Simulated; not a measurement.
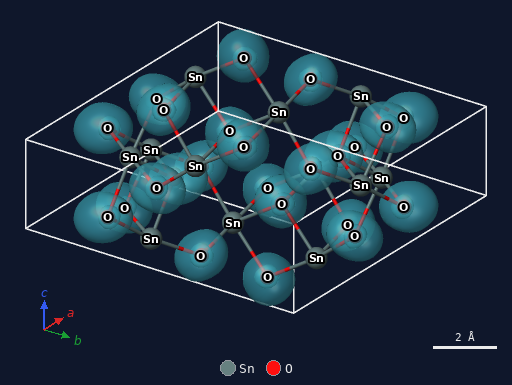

*SnO2. Isosurface of the ELF at 0.7 (cyan), seen at an oblique angle. Only the valence region is drawn (cores and ρ < 0.01 e/Å³ removed). Sticks mark near contacts.*

Space group I4/m; a cell that goes back to a database of computed crystals (as listed there, or changed since), not necessarily the ambient phase.

These are results of DFT LDA, scalar-relativistic, plane waves, PAW, not measurements.

Core electrons are frozen (PAW), and the valence fields are smoothed inside the atomic spheres.

Q: What do the ELF domains correspond to?

A: The surface consists of 16 regions wrapped around O (the valence shell of each), counted in one cell of 24 atoms. Any copies at cell faces, edges or corners count once. Profiles from the grid: Sn–O (2.03 Å): the ELF peaks at about 0.80 in the valence shell of O, 0.6 Å from its nucleus, and is about 0.25 at the midpoint; no shared electron pair shows on this line. Sn–O (2.09 Å): the ELF peaks at about 0.80 in the valence shell of O, 0.6 Å from its nucleus, and is about 0.25 at the midpoint: no localised pair shows between them.

Q: Does the calculation give a band gap?

A: It is gapped, with a Kohn–Sham gap of 2.0 eV on the k-point mesh, an upper bound to the gap of this method.

The LDA single point behind this (12 atoms in its input) took 35 s on 2 threads of Arm Neoverse V2, with a peak memory of 0.83 GiB. Launch command: `dft run input.yaml --threads 2 --pin off --max-ram 5120MiB --backend cpu --events-out ev --progress --plain --runs-dir out`. The host was shared, so the time is rough. The program was a development build.
